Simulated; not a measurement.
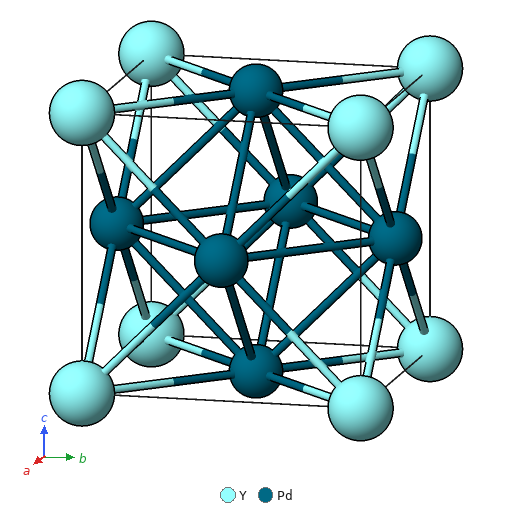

System: YPd₃, space group Pm-3m (No. 221). The picture shows the conventional cell.

Input file:
```
crystal:
  lattice:
    - [4.0003885697, 0.0, 0.0]
    - [0.0, 4.0003885697, 0.0]
    - [0.0, 0.0, 4.0003885697]
  atoms:
    - { symbol: "Y", position: [0.0, 0.0, 0.0] }
    - { symbol: Pd, position: [0.0, 0.5, 0.5] }
    - { symbol: Pd, position: [0.5, 0.0, 0.5] }
    - { symbol: Pd, position: [0.5, 0.5, 0.0] }
basis:
  ecutwfc: 420
kpoints:
  mp_grid: { grid: [10, 10, 10] }
hamiltonian:
  xc: lda
scf:
  occupations: { method: fermi_dirac, width: 0.15 }
output:
  eigenvalues: true
phonons:
  method: dfpt
  eigenvectors: true
```

Command:
```bash
dft run input.yaml --threads 1 --pin off --max-ram 3072MiB --backend cpu --events-out ev --progress --plain --runs-dir out
```

Method: harmonic phonon frequencies at the zone centre with atoms at rest in the given cell, without the long-range term of polar modes, the three translations left out, imaginary frequencies are negative; plane waves with PAW datasets, Γ-centred k mesh. Level: LDA, no spin polarisation.

wave cutoff 420 eV; k mesh 10×10×10; occupations Fermi–Dirac; smearing width 0.15 eV; pressure 2 GPa; phonon method linear response.

What does the calculation give for the zone-centre optical phonon frequencies (the three acoustic modes are left out)?

No frequency is imaginary, so the structure is stable to these displacements (zone-boundary modes weren't tested here). The highest mode lies at 204.8 cm⁻¹. The optical modes lie at 137.1 (×3), 146.8 (×3), 204.8 (×3) cm⁻¹.

| frequency (cm⁻¹) |
| --- |
| 137.1 |
| 137.1 |
| 137.1 |
| 146.8 |
| 146.8 |
| 146.8 |
| 204.8 |
| 204.8 |
| 204.8 |

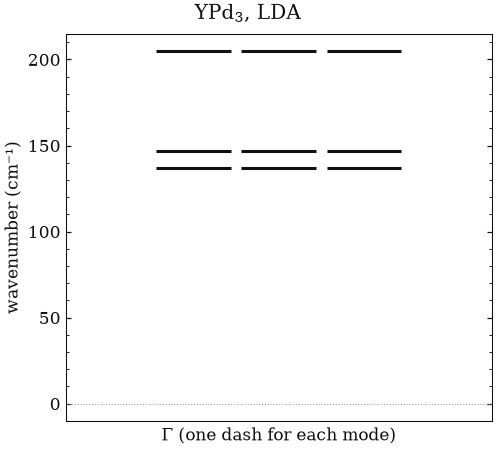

Note: metal sensitive to the k mesh.

The LDA phonon run behind this took 4.4 min on one thread of Intel Xeon Platinum 8259CL (Skylake/Cascade Lake), with a peak memory of 1.7 GiB. The host was shared, so the time is rough. The program was a development build.
